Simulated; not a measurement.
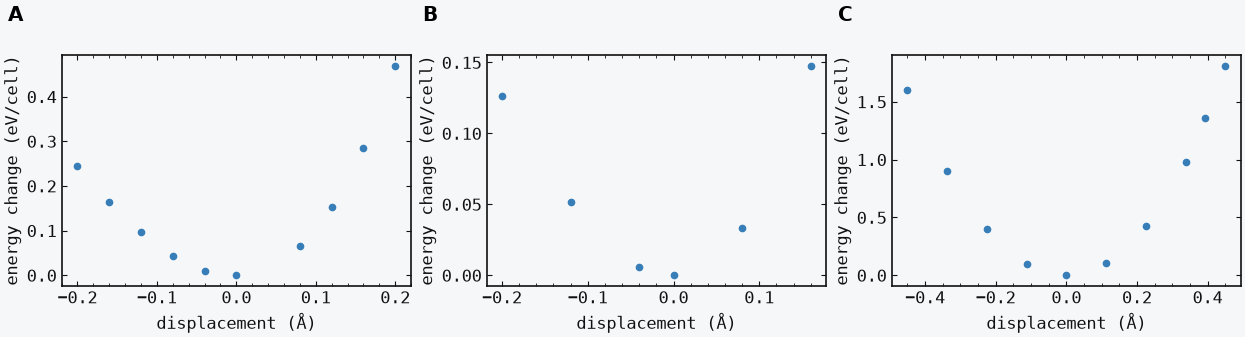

Each panel shows the energy change against displacement for one of these solids: AlGa₃N₄, Pm (No. 6), 11.1 Å³/atom, direction [0.70711, -0.70711, 0.0], moved atom 4; AlN, P6_3mc (No. 186), 10.4 Å³/atom, direction [-0.82513, -0.47639, 0.30367], moved atom 3; Ge, Ia-3 (No. 206), 21.1 Å³/atom, direction [0.57735, 0.57735, -0.57735], moved atom 1.

Calculation: one atom of a crystal moved along a line, all else fixed, by plane-wave density functional theory with PAW datasets, free energies less that of the undisturbed cell, pressure positive in compression; scalar-relativistic. Level: r2SCAN, no spin polarisation.

Question: Match the panels to the solids.

Answer: A is AlN (energy change from 0.0000 eV/cell to 0.4690 eV/cell); B is Ge (energy change from 0.0000 eV/cell to 0.1476 eV/cell); C is AlGa₃N₄ (energy change from 0.00 eV/cell to 1.81 eV/cell).

For AlN, limits of the calculation: reference crystal is not relaxed.

Run times: 26 of the runs behind this (r2SCAN single point; inputs of 4 to 8 atoms) took 5.2 to 72 s of wall time each (median 21 s), on 1 to 2 threads of various AMD EPYC, Arm Neoverse and Intel Xeon processors. The hosts were shared, and the program was a development build.
